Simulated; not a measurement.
# Energy of MgO along a shift of atoms along one path

System: MgO (4 atoms in the cell).
Method: DFT PBEsol, scalar-relativistic, plane waves, PAW, no spin polarisation.

The 8 runs differ only in the geometry, by a shift of atoms along one path in a fixed cell. The shift s is measured from run 5: O4 moves along the Cartesian direction (−1.00, 0.00, 0.00), and Mg1, Mg2 and O3 with it in fixed proportion. The structure derives from an entry of the Crystallography Open Database.

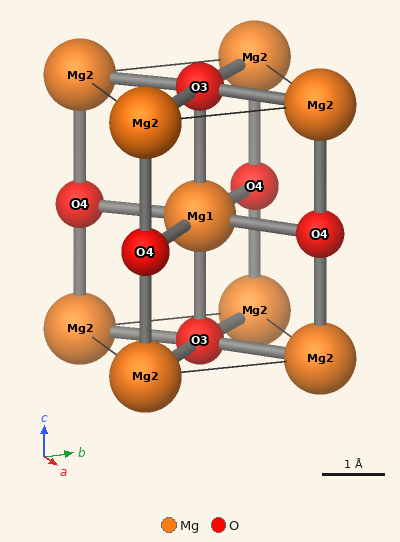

Figure 1. The structure of run 5 (ball-and-stick view of the cell of the calculation, seen slightly off an axis; atoms are numbered from 1 in the order of the input). An atom can appear more than once, as a periodic image.

## Input of run 5
```yaml
crystal:
  lattice:
    - [0.0, -2.13515, -2.13515]
    - [0.0, 2.13515, -2.13515]
    - [4.2703, 0.0, 0.0]
  atoms:
    - { symbol: Mg, position: [0.5, 0.5, 0.5015679051] }
    - { symbol: Mg, position: [0.0, 0.0, -0.0015679051] }
    - { symbol: O, position: [0.5, 0.5, 0.0105379013] }
    - { symbol: O, position: [0.0, 0.0, 0.4894620987] }
basis:
  ecutwfc: 420
kpoints:
  mp_grid: { grid: [8, 8, 6] }
hamiltonian:
  xc: pbesol
scf:
  occupations: { method: gaussian, width: 0.05 }
output:
  forces: true
  stress: true
  eigenvalues: true
```

Command:
```bash
dft run input.yaml --threads 2 --pin off --max-ram 5120MiB --backend cpu --events-out ev --progress --plain --runs-dir out
```

Run 6 differs from it as follows:
```diff
-    - { symbol: Mg, position: [0.5, 0.5, 0.5015679051] }
-    - { symbol: Mg, position: [0.0, 0.0, -0.0015679051] }
-    - { symbol: O, position: [0.5, 0.5, 0.0105379013] }
-    - { symbol: O, position: [0.0, 0.0, 0.4894620987] }
+    - { symbol: Mg, position: [0.5, 0.5, 0.5026131751] }
+    - { symbol: Mg, position: [0.0, 0.0, -0.0026131751] }
+    - { symbol: O, position: [0.5, 0.5, 0.0175631689] }
+    - { symbol: O, position: [0.0, 0.0, 0.4824368311] }
```

## Results, with one run withheld

```csv
run,shift s of O4 (Å),"free energy per atom, from the lowest run given (meV)",pressure (GPa),gap on the mesh (eV),force along the path (eV/Å)
1,−0.1650,56.91,−4.46,4.01,3.885
2,−0.1050,13.46,−5.43,4.19,1.919
3,−0.0300,0.00,−5.74,4.24,−0.478
4,−0.0150,2.69,−5.68,4.23,−0.956
5,0.0000,7.17,−5.58,4.21,−1.436
6,0.0300,?,?,?,?
7,0.0450,31.50,−5.03,4.11,−2.893
8,0.0600,43.27,−4.76,4.06,−3.387
```

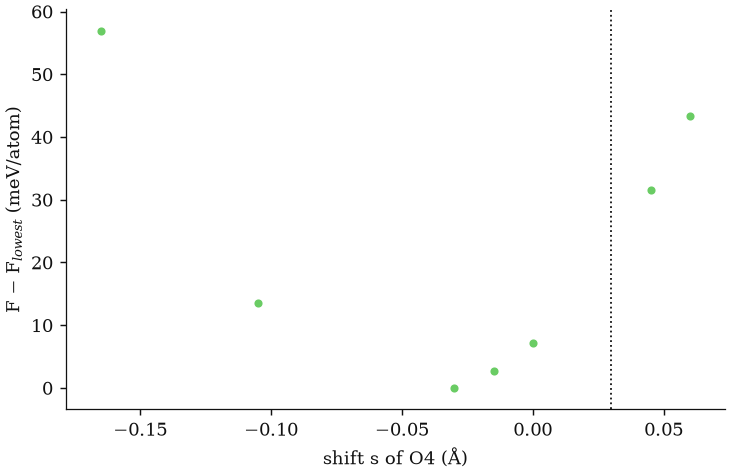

Figure 2. Free energy per atom of the runs given; the dotted line marks run 6.

Estimate the energy of run 6 from the others.

A cubic polynomial in the coordinate, fitted to the 7 runs given, misses them by at most 0.04 meV per atom. With x = s + 0.0300, it reads F = −0.035568 + 120.88 x + 4007.7 x² − 88.975 x³ (meV per atom). At run 6 it gives 21.63 meV per atom, and the run itself gives 21.57. The slope of the fit gives a force −dF/ds of −2.403 eV/Å along the path (summed over the atoms that move), and the printed forces give −2.404 eV/Å. The fit has its minimum at s = −0.0451 Å. The gap on the mesh lies between 4.01 eV (run 1) and 4.24 eV (run 3); run 6 has 4.15 eV. These are gaps of this functional on this mesh, which can miss the band edges; they aren't the measured gap.

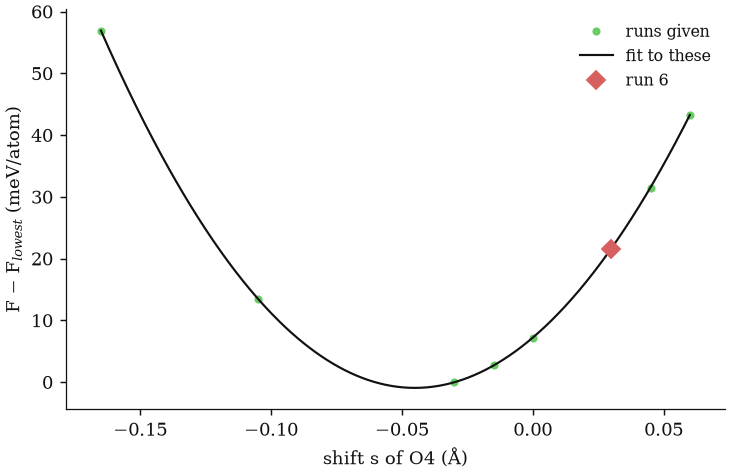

Figure 3. The fit and the withheld run.

## Output, shortened to warnings, some set-up lines, iterations and results (run 6)
```
Basis set: ecut = 420 eV, 727 PW (Γ), exchange–correlation on 48×48×60 points (8 copies of the dense FFT grid, shifted against one another)
Symmetry: 16 space group operations
k-points: 60 of 384
Initial density: superposition of atomic densities (neutral atoms: chi_scale 0, normalization atom), corrected by the library's trained network
[...]
SCF iter   1: F=—  HF=-4951.643295 eV  |F-HF|=—  |Δ(HF+E_count)|=         —  Δρ=1.42e-2  dr2=6.29e-2  ethr=1.77e-3  ⟨swp⟩=5.4  Hψ=5373  notcnv=0
SCF iter   2: F=—  HF=-4951.625374 eV  |F-HF|=—  |Δ(HF+E_count)|=   1.79e-2  Δρ=2.54e-3  dr2=2.44e-3  ethr=1.97e-4  ⟨swp⟩=2.1  Hψ=2122  notcnv=0
SCF iter   3: F=—  HF=-4951.624785 eV  |F-HF|=—  |Δ(HF+E_count)|=   5.89e-4  Δρ=6.33e-4  dr2=8.21e-5  ethr=7.61e-6  ⟨swp⟩=2.2  Hψ=1702  notcnv=0
SCF iter   4: F=—  HF=-4951.624783 eV  |F-HF|=—  |Δ(HF+E_count)|=   2.55e-6  Δρ=1.28e-4  dr2=3.93e-6  ethr=2.56e-7  ⟨swp⟩=2.5  Hψ=1780  notcnv=0
SCF iter   5: F=-4951.624782 eV  HF=-4951.624782 eV  |F-HF|=3.96e-8  |Δ(HF+E_count)|=   1.23e-6  Δρ=2.03e-5  dr2=5.88e-8  ethr=1.23e-8  ⟨swp⟩=2.0  Hψ=2160  notcnv=0
SCF iter   6: F=-4951.624782 eV  HF=-4951.624782 eV  |F-HF|=1.20e-9  |Δ(HF+E_count)|=   1.57e-8  Δρ=6.35e-6  dr2=5.78e-9  ethr=1.84e-10  ⟨swp⟩=2.0  Hψ=4110  notcnv=0
SCF 1 converged in 6 iterations: F = -4951.624782 eV  dr2 = 5.78e-9
SCF converged after 6 iterations
Free energy (F): -4951.624782 eV
Harris-Foulkes:  -4951.624782 eV  (|F-HF|=1.20e-9)
Internal energy: -4951.624782 eV  (E = F + TS)
E sigma→0 (E₀):  -4951.624782 eV
Fermi energy:    9.623547 eV
--- Per-component energies (eV) ---
  E_band       = -600.897676
  E_kinetic    = 507.665875
  E_local      = -3256.369145  (includes V_loc(G=0)·N_el)
  E_nonlocal   = 287.376864
  E_hartree    = 1125.109625
  E_xc         = -207.044231
  E_vxc        = -266.737900  (∫ρ·V_xc dr)
  E_paw        = -866.299735  (= ΣΔE_a)
  E_vpaw       = -123.059206  (= ΣTr[D̂ρ^β])
  E_aug_tail   = 0.004931  (compensation charges beyond the density's cutoff)
  E_ewald      = -2542.257267
  E_core_change = 0.188300  (= ΣΔE_core)
  E_smearing   = -0.000000  (= −TS)
  E_closure    = 0.000000  (closes the sum)
  Σ components = -4951.624782   (vs F -4951.624782, Δ=0.00e0)
--- Forces (eV/Å), atoms counted from 1 ---
  atom   1  Mg    -0.25277454    -0.00000000     0.00000000
  atom   2  Mg     0.25277454     0.00000000     0.00000000
  atom   3  O     -1.16444115    -0.00000000     0.00000000
  atom   4  O      1.16444115     0.00000000     0.00000000
  max |Σ_I F_I| component: 2.17e-19 eV/Å
--- Stress (GPa, compression-positive) ---
       -4.910709       0.000000       0.000000
        0.000000      -5.423228      -0.000000
        0.000000      -0.000000      -5.423228
  P = ⅓ Tr σ = -5.2524 GPa (-52.524 kbar)
```

Time and hardware: 8 timed runs behind this (PBEsol single point; inputs of 4 atoms) took 2 s of wall time each, on 2 threads of Arm Neoverse N1. The hosts were shared, and the program was a development build.
